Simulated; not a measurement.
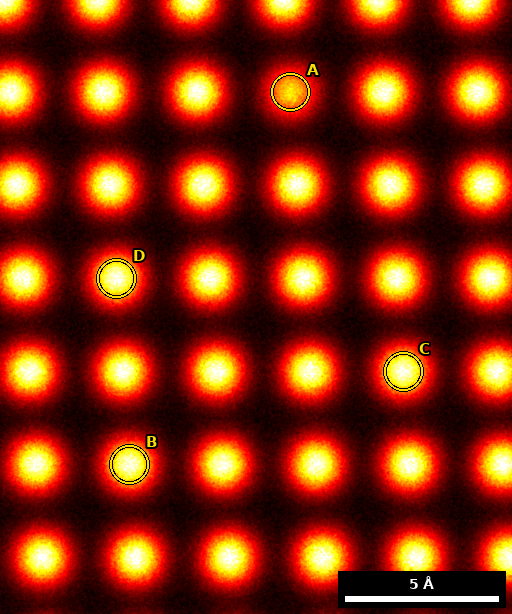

HAADF-like image of Ca (I4/mmm, No. 139) along [100]. The image is simulated as a sum over atoms of Z^1.7, blurred by a 1.30 Å probe (no channelling). The display is stretched by a gamma of 0.8; percentages refer to the linear signal. Shot noise was added.

The sample is 3 repeats (13.4 Å) thick. One point defect was put into the perfect crystal, without relaxing the atoms around it. Brightness is counted from the darkest point of the image. Host structure: coordinates from a relaxation with the program, DFT PBE, scalar-relativistic, plane waves, PAW.

Which ringed column holds the defect, and does it scatter more or less than its equals?

Answer. A; it scatters less. The column holds 3 atoms (Ca) through the sample, and one Ca atom is missing, so its peak drops to about 65 % of that of its equals.

The PBE cell relaxation behind this (4 atoms in its input) took 5.2 min (wall time) on one thread (processor not recorded). The program was a development build.
